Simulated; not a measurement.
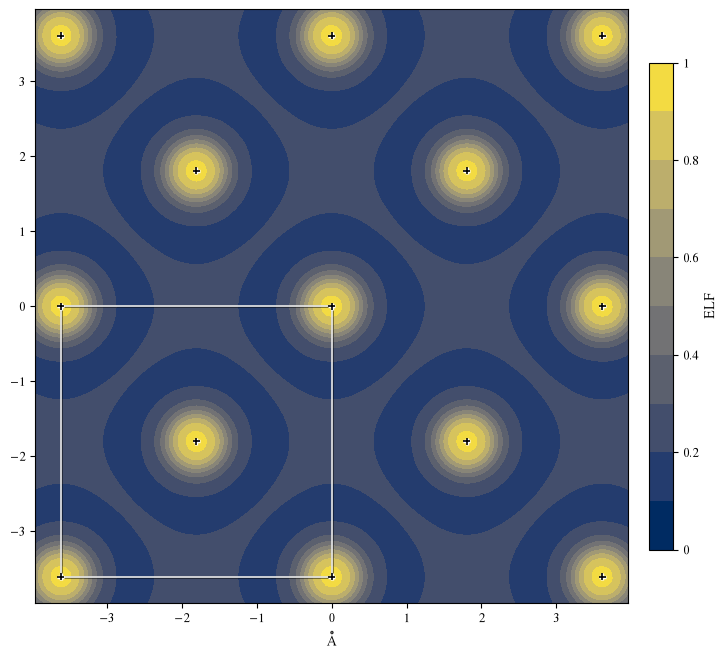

The ELF on a plane through atoms (crosses mark nuclei in the plane).

These are results of an electronic-structure code, DFT r2SCAN, scalar-relativistic, plane waves, PAW, not measurements.

Candidates:
A. BiRh, a = 4.09 Å, b = 4.09 Å, c = 5.66 Å, α = 90.00°, β = 90.00°, γ = 120.00°. Space group P6₃/mmc; started from the BiRh prototype; computed pressure about 3 GPa in this cell; computed without spin polarisation.
B. Cu, a = 3.61 Å, b = 3.61 Å, c = 3.61 Å, α = 90.00°, β = 90.00°, γ = 90.00°. Space group Fm-3m; started from the fcc prototype; computed pressure about −4 GPa in this cell; computed without spin polarisation.
C. Cd, a = 2.98 Å, b = 2.98 Å, c = 5.62 Å, α = 90.00°, β = 90.00°, γ = 120.00°. Space group P6₃/mmc; started from the hcp prototype.

**Which candidate gave the map?**

Candidate B: Cu on the (010) plane of the conventional cell, which holds Cu. Cu–Cu (2.55 Å): the ELF is about 0.20 at the midpoint: no shared electron pair shows on this line.

Time and hardware: 3 timed runs behind this (r2SCAN single point) took 4.8 to 19 s of wall time each, on 4 threads of Arm Neoverse V1. The hosts were shared, so the times are rough. The program was a development build.
